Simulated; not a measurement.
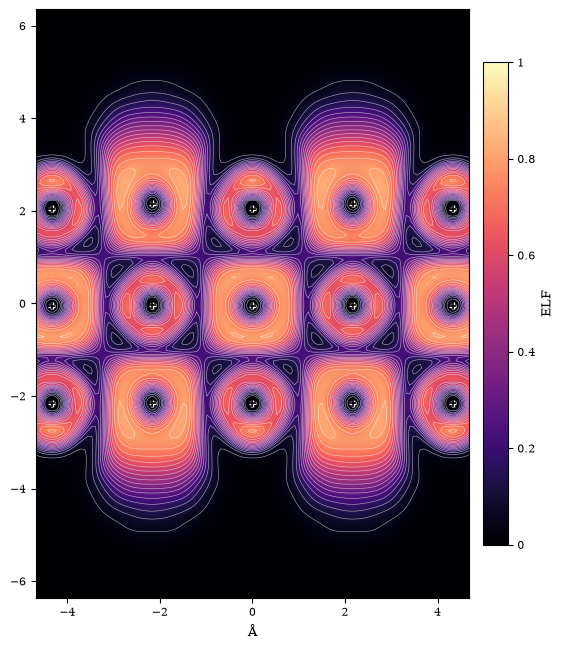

The ELF on a plane through atoms (crosses mark nuclei in the plane).

All numbers below come from DFT PBE, scalar-relativistic, plane waves, PAW.

Candidates:
A. TePb, a = 4.57 Å, b = 4.57 Å, c = 6.46 Å, α = 90.00°, β = 90.00°, γ = 90.00°. Space group I4mm; changed on purpose from its base cell (mode 4 frozen in at -0.132 Å, equal normal strain along x, y and z -0.0167); computed pressure about 3 GPa in this cell.
B. TiC (slab), a = 6.13 Å, b = 6.13 Å, c = 19.81 Å, α = 90.00°, β = 90.00°, γ = 90.00°. Not relaxed (largest force component 0.9 eV/Å); computed without spin polarisation.
C. Cu (slab), a = 2.57 Å, b = 2.57 Å, c = 18.19 Å, α = 90.00°, β = 90.00°, γ = 120.00°. Computed without spin polarisation.

> Which system is this?

Candidate B: TiC on the (110) plane of the calculation cell, a cut from vacuum to vacuum, which holds Ti and C. Ti–C (2.09 Å): the ELF peaks at about 0.80 in the valence shell of C, 0.7 Å from its nucleus, and is about 0.30 at the midpoint. Ti–C (2.17 Å): the ELF peaks at about 0.80 in the valence shell of C, 0.7 Å from its nucleus, and is about 0.30 at the midpoint.

Wall times: PBE relaxation (3 atoms), 5.9 s on 4 threads; PBE single point (2 runs, 2 to 24 atoms), 16 to 70 s each on 1 to 4 threads. They ran on various AMD EPYC, Arm Neoverse and Intel Xeon processors. The times give a sense of scale, and aren't a controlled comparison. The hosts were shared, and the program was a development build.
